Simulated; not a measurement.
Geometry relaxation of Zr12H8C15 (part 6 of 6)

The same run, continued: Zr12H8C15 (slab, 35 atoms in the cell); DFT PBE+D3(BJ), scalar-relativistic, plane waves, PAW, no spin polarisation; cutoff 420 eV, 3×3×1 k-mesh, Gaussian smearing of 0.1 eV. The structure derives from an entry of the Crystallography Open Database. The input holds or restrains some coordinates. It belongs to a series of runs on one base structure; here: 1 propane a cell, upright, over a hollow C-C site.

### Trajectory as extended XYZ, continued
```
35
Lattice="6.6085 0.0000 0.0000 0.0000 6.6085 0.0000 0.0000 0.0000 26.9862" Properties=species:S:1:pos:R:3:forces:R:3 step=29 energy=-54118.33075
Zr    3.3043    3.3043    8.0000   -0.0028   0.0008   0.4626
Zr    3.3043    0.0000    8.0000   -0.0032   0.0002   0.5243
Zr    0.0000    3.3043    8.0000   -0.0074  -0.0003   0.5090
Zr    0.0000    0.0000    8.0000   -0.0052  -0.0002   0.4644
C     1.6521    1.6521    8.0000    0.0037  -0.0030  -0.5011
C     1.6521    4.9564    8.0000    0.0016   0.0023  -0.4799
C     4.9564    1.6521    8.0000   -0.0042  -0.0028  -0.4776
C     4.9564    4.9564    8.0000   -0.0040   0.0020  -0.4871
Zr    4.9567    4.9549   10.2801    0.0011  -0.0026  -0.0014
Zr    4.9567    1.6539   10.2799    0.0035   0.0028  -0.0038
Zr    1.6501    4.9547   10.2796   -0.0019   0.0004   0.0005
Zr    1.6501    1.6541   10.2794   -0.0043  -0.0002   0.0045
C     3.3035    3.3044   10.2707    0.0002   0.0011   0.0003
C     3.3037   -0.0002   10.2681    0.0012  -0.0010   0.0006
C    -0.0013    3.3045   10.2675   -0.0010   0.0007  -0.0051
C    -0.0011   -0.0001   10.2699   -0.0008  -0.0015  -0.0017
Zr   -0.0006    0.0007   12.5274   -0.0017  -0.0065  -0.0063
Zr   -0.0035    3.3050   12.5494    0.0128   0.0108  -0.0077
Zr    3.3017   -0.0003   12.5308    0.0030   0.0037  -0.0004
Zr    3.3026    3.3039   12.5323   -0.0084   0.0001   0.0019
C     4.9534    4.9565   12.5992    0.0033   0.0066   0.0027
C     4.9528    1.6505   12.6017   -0.0029  -0.0071   0.0022
C     1.6520    4.9594   12.5998    0.0008  -0.0027   0.0000
C     1.6509    1.6472   12.5895    0.0047   0.0035  -0.0156
C     1.7901    1.2558   16.4308   -0.0560   0.0292  -0.0013
C     1.7227    2.7334   16.0467    0.0534  -0.0282  -0.0242
C     0.3154    3.1833   15.6704   -0.0267   0.0104   0.0185
H     2.8065    0.9567   16.7207    0.0027   0.0044   0.0055
H     1.1150    1.0283   17.2719    0.0520   0.0138  -0.0651
H     1.4902    0.6247   15.5764    0.0096   0.0504   0.0440
H     2.3927    2.9035   15.1820   -0.0447  -0.0147   0.0691
H     2.1111    3.3660   16.8615   -0.0092  -0.0413  -0.0341
H     0.3099    4.1971   15.2377    0.0097  -0.0250   0.0175
H    -0.1402    2.4702   14.9539    0.0025  -0.0027   0.0180
H    -0.3617    3.1928   16.5381    0.0186  -0.0032  -0.0330
35
Lattice="6.6085 0.0000 0.0000 0.0000 6.6085 0.0000 0.0000 0.0000 26.9862" Properties=species:S:1:pos:R:3:forces:R:3 step=31 energy=-54118.33259
Zr    3.3043    3.3043    8.0000   -0.0011   0.0017   0.4605
Zr    3.3043    0.0000    8.0000   -0.0006   0.0011   0.5196
Zr    0.0000    3.3043    8.0000   -0.0051   0.0009   0.5047
Zr    0.0000    0.0000    8.0000   -0.0036  -0.0001   0.4608
C     1.6521    1.6521    8.0000    0.0043  -0.0025  -0.5050
C     1.6521    4.9564    8.0000    0.0024   0.0025  -0.4790
C     4.9564    1.6521    8.0000   -0.0036  -0.0020  -0.4767
C     4.9564    4.9564    8.0000   -0.0034   0.0021  -0.4885
Zr    4.9570    4.9551   10.2797    0.0017  -0.0010   0.0013
Zr    4.9571    1.6542   10.2795    0.0020   0.0008  -0.0003
Zr    1.6507    4.9550   10.2792   -0.0016  -0.0001   0.0008
Zr    1.6506    1.6543   10.2790   -0.0021   0.0000   0.0028
C     3.3039    3.3047   10.2705    0.0008   0.0003  -0.0007
C     3.3044   -0.0001   10.2679   -0.0006  -0.0005   0.0005
C    -0.0009    3.3049   10.2671   -0.0008  -0.0002   0.0024
C    -0.0008   -0.0001   10.2694    0.0003   0.0001   0.0002
Zr    0.0001    0.0007   12.5267   -0.0017  -0.0031  -0.0007
Zr   -0.0018    3.3056   12.5484   -0.0005   0.0001  -0.0035
Zr    3.3028    0.0004   12.5305   -0.0009  -0.0001   0.0011
Zr    3.3031    3.3042   12.5323   -0.0004   0.0002  -0.0002
C     4.9547    4.9572   12.5989    0.0015   0.0013   0.0005
C     4.9535    1.6505   12.6016    0.0007  -0.0012   0.0015
C     1.6526    4.9593   12.5997   -0.0010  -0.0018   0.0023
C     1.6522    1.6482   12.5867    0.0009   0.0023  -0.0022
C     1.8626    1.2426   16.3818    0.0072   0.0126  -0.0016
C     1.7538    2.7284   16.0532   -0.0064  -0.0184  -0.0010
C     0.3323    3.1542   15.7007    0.0026  -0.0012   0.0026
H     2.8879    0.9597   16.6572   -0.0029   0.0052   0.0008
H     1.1985    0.9647   17.2134    0.0053   0.0019  -0.0045
H     1.5760    0.6404   15.5049   -0.0056  -0.0040   0.0007
H     2.4141    2.9498   15.1957   -0.0044   0.0014   0.0059
H     2.1298    3.3379   16.8887    0.0066   0.0059   0.0012
H     0.2999    4.1775   15.2952   -0.0006  -0.0061   0.0000
H    -0.1119    2.4495   14.9698    0.0020   0.0035  -0.0054
H    -0.3374    3.1240   16.5723    0.0084  -0.0017  -0.0011
35
Lattice="6.6085 0.0000 0.0000 0.0000 6.6085 0.0000 0.0000 0.0000 26.9862" Properties=species:S:1:pos:R:3:forces:R:3 step=32 energy=-54118.33311
Zr    3.3043    3.3043    8.0000   -0.0010   0.0007   0.4626
Zr    3.3043    0.0000    8.0000   -0.0010  -0.0003   0.5217
Zr    0.0000    3.3043    8.0000   -0.0049  -0.0001   0.5033
Zr    0.0000    0.0000    8.0000   -0.0031  -0.0017   0.4609
C     1.6521    1.6521    8.0000    0.0039  -0.0026  -0.5065
C     1.6521    4.9564    8.0000    0.0021   0.0019  -0.4772
C     4.9564    1.6521    8.0000   -0.0032  -0.0022  -0.4754
C     4.9564    4.9564    8.0000   -0.0029   0.0017  -0.4887
Zr    4.9572    4.9549   10.2798   -0.0044   0.0008  -0.0004
Zr    4.9573    1.6540   10.2794   -0.0044  -0.0011   0.0005
Zr    1.6506    4.9547   10.2793    0.0045   0.0023  -0.0019
Zr    1.6505    1.6541   10.2792    0.0045  -0.0025  -0.0009
C     3.3041    3.3045   10.2705   -0.0005  -0.0002  -0.0007
C     3.3044   -0.0004   10.2681   -0.0002   0.0004   0.0000
C    -0.0010    3.3047   10.2672    0.0009   0.0001   0.0031
C    -0.0008   -0.0004   10.2693    0.0000   0.0003   0.0012
Zr    0.0002   -0.0002   12.5266   -0.0034   0.0027   0.0014
Zr   -0.0017    3.3052   12.5478    0.0002  -0.0045   0.0018
Zr    3.3027    0.0000   12.5309    0.0023   0.0011  -0.0026
Zr    3.3032    3.3038   12.5325   -0.0013  -0.0007  -0.0021
C     4.9551    4.9572   12.5992   -0.0006  -0.0035  -0.0007
C     4.9536    1.6495   12.6020    0.0017   0.0043   0.0004
C     1.6524    4.9582   12.6004    0.0006   0.0049   0.0000
C     1.6525    1.6486   12.5854   -0.0009  -0.0055   0.0013
C     1.9215    1.2388   16.3545    0.0151   0.0011  -0.0002
C     1.7845    2.7262   16.0470   -0.0162  -0.0023   0.0114
C     0.3531    3.1327   15.7109    0.0076  -0.0023   0.0040
H     2.9542    0.9697   16.6165   -0.0085   0.0058  -0.0031
H     1.2704    0.9385   17.1882    0.0012   0.0017   0.0006
H     1.6357    0.6446   15.4720   -0.0048  -0.0108  -0.0010
H     2.4348    2.9727   15.1891    0.0005   0.0015  -0.0033
H     2.1565    3.3300   16.8885    0.0049   0.0100  -0.0004
H     0.3007    4.1607   15.3195   -0.0020  -0.0060   0.0016
H    -0.0839    2.4315   14.9727    0.0019   0.0049  -0.0050
H    -0.3091    3.0786   16.5873    0.0115   0.0000  -0.0056
```

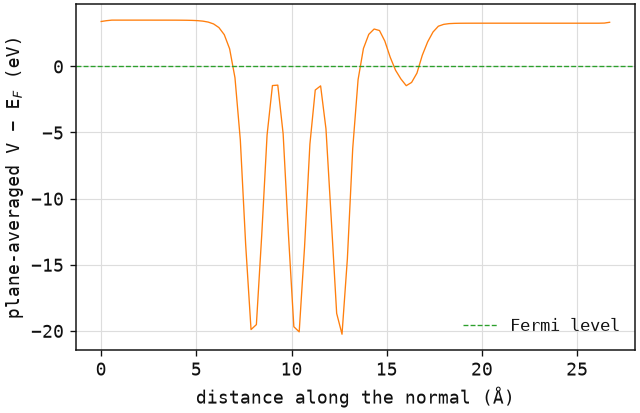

Plane average of the electrostatic potential energy of an electron across the cell, from the Fermi level. The vacuum level lies 3.27 eV above the Fermi level on the upper side and 3.50 eV on the lower.

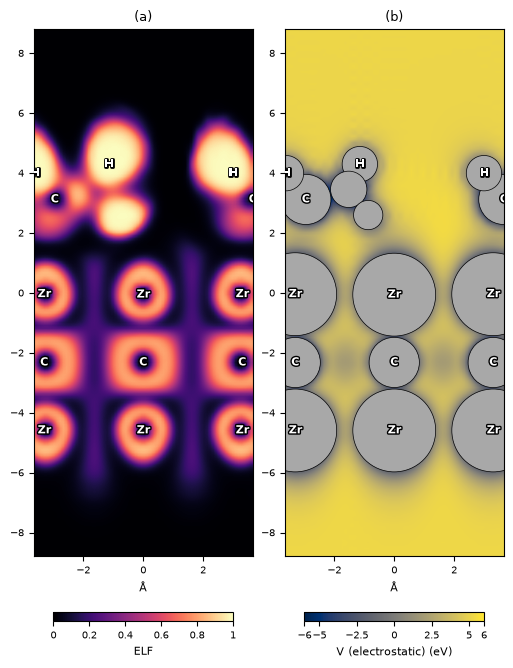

(a) electron localisation function; (b) electrostatic potential energy of an electron on the (010) plane of the calculation cell, a cut from vacuum to vacuum. Grey discs, where drawn, cover atomic cores. Zr–C (2.27 Å): the ELF is about 0.30 at the midpoint; no shared pair; the contact is polar. Zr–C (2.28 Å): the ELF peaks at about 0.80 in the valence shell of C, 0.7 Å from its nucleus, and drops to about 0.25 between the two atoms (no shared pair; the contact is polar). The strong features right at Zr lie inside the PAW spheres (semicore, d or f shells) and say nothing about bonding. In a PAW calculation such maps are meaningful between the atoms, not at the nuclei.

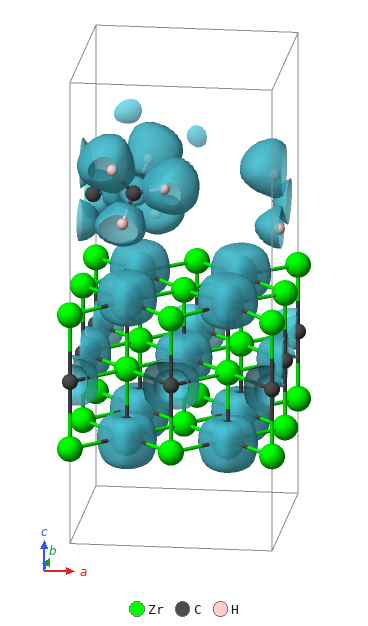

Isosurface of the ELF at 0.75 (cyan), seen at an oblique angle. Only the valence region is drawn (cores and ρ < 0.01 e/Å³ removed). Sticks mark near contacts.

### Results in brief

```tsv
quantity	value
outcome	converged under the restraints of the input
electrons treated	212
free energy	−54118.3331 eV
work function, top face	3.27 eV
work function, bottom face	3.50 eV
Fermi energy	1.833 eV
gap on the k-point mesh	none (metallic)
final volume	1178.57 Å³
work function (upper face)	3.27 eV
largest force (length of the vector) at the end, held atoms and coordinates included	0.522 eV/Å
wall time	12 min (CPU time 45 min)
peak memory	3.4 GiB
```

Warnings of the run: the exchange-correlation potential is rough where the density is thin.

Hardware: 4 threads of Intel Xeon Platinum 8488C (Sapphire Rapids). The host was shared with other jobs. The program was a development build.
